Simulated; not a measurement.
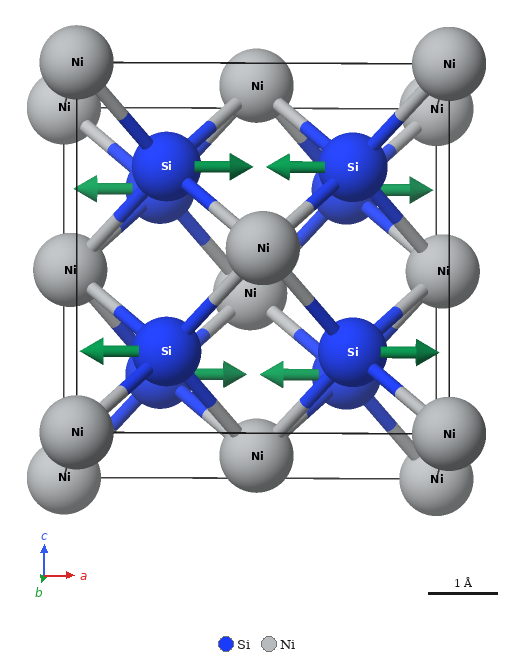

One vibrational mode of a crystal of Si$_{2}$Ni at the zone centre. Displacements are drawn as green arrows; their common scale and sign are arbitrary. Style: ball-and-stick. Shown: the conventional cell (4 times the calculation's cell), from a free direction. Lengths and directions refer to the drawn axes.

Level of theory: DFT PBE, scalar-relativistic, plane waves, PAW. Set-up: plane-wave cutoff 420 eV; k-point mesh 14 × 14 × 14; occupations fermi dirac; smearing width 0.15 eV; no spin polarisation.

The frequencies depend somewhat on the k-mesh and the smearing.

Q: Describe the mode and give its frequency.

A: This is the T₂g mode (triply degenerate; one member of the set is drawn) at 314 cm⁻¹, the highest optical level, Raman-active by symmetry. The Ni atoms stay at rest; atoms of one kind move against one another, with no net shift of their sublattice.

Time and hardware: the PBE phonon run behind this took 8.5 min of wall time on one thread of Intel Xeon at 2.5 GHz (Skylake/Cascade Lake), with a peak memory of 1.5 GiB. The host was shared, so the time is rough. The program was a development build.
